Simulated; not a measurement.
System: C, space group P6_3/mmc (No. 194).

Structure:
```yaml
crystal:
  lattice:
    - [2.45589, 0.00000, 0.00000]
    - [-1.22795, 2.12686, 0.00000]
    - [0.00000, 0.00000, 7.04979]
  atoms:
    - { symbol: C, position: [0.00000, 0.00000, 0.00250] }
    - { symbol: C, position: [0.00000, 0.00000, 0.50250] }
    - { symbol: C, position: [0.33333, 0.66667, 0.00250] }
    - { symbol: C, position: [0.66667, 0.33333, 0.50250] }
```

Calculation: one atom of a crystal moved along a line, all else fixed, by plane-wave density functional theory with PAW datasets, free energies less that of the undisturbed cell, pressure positive in compression; scalar-relativistic. Level: r2SCAN, no spin polarisation.

```
       setting                              value
   wave cutoff                             500 eV
        k mesh                            24×24×8
   occupations                           Gaussian
smearing width                            0.15 eV
       k shift             (0, 0, 0) (mesh steps)
         start                            relaxed
    moved atom                                  1
     direction  (1, 0, 0) (Cartesian unit vector)
```

Predict the energy change, force along the direction (sum over moved atoms) and pressure against displacement. The displacement takes the values −0.20, −0.10, 0.00, 0.15 Å.

The energy rises on both sides of the starting structure, which is therefore the lowest of these points. The energy change is 1.11 eV/cell at displacement −0.20 Å and 0.63 eV/cell at 0.15 Å; the lowest computed point is at displacement 0.00 Å (0.00 eV/cell). The force along the direction (sum over moved atoms) falls from 10.7 eV/Å at displacement −0.20 Å to −8.4 eV/Å at 0.15 Å, and changes sign near 0.00 Å. The pressure goes from 8.874 GPa at displacement −0.20 Å to 5.062 GPa at 0.15 Å, not monotonically, with a low of −0.002 GPa at 0.00 Å.

| displacement (Å) | energy change (eV/cell) | force along the direction (sum over moved atoms) (eV/Å) | pressure (GPa) |
| --- | --- | --- | --- |
| −0.20 | 1.11 | 10.7 | 8.874 |
| −0.10 | 0.28 | 5.6 | 2.239 |
| 0.00 | 0.00 | 0.0 | −0.002 |
| 0.15 | 0.63 | −8.4 | 5.062 |

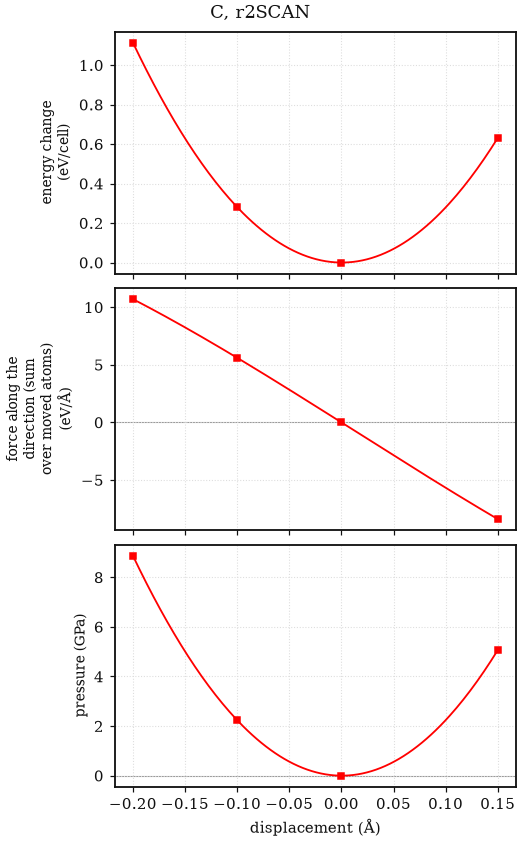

Run times: 4 of the runs behind this (r2SCAN single point; inputs of 4 atoms) needed 16 to 87 s of wall time each, on one thread of Intel Xeon at 2.7 GHz. Launch command: `dft run input.yaml --threads 1 --pin off --max-ram 2560MiB --backend cpu --events-out ev --progress --plain --runs-dir out`. The hosts were shared, so the times are rough. The program was a development build.
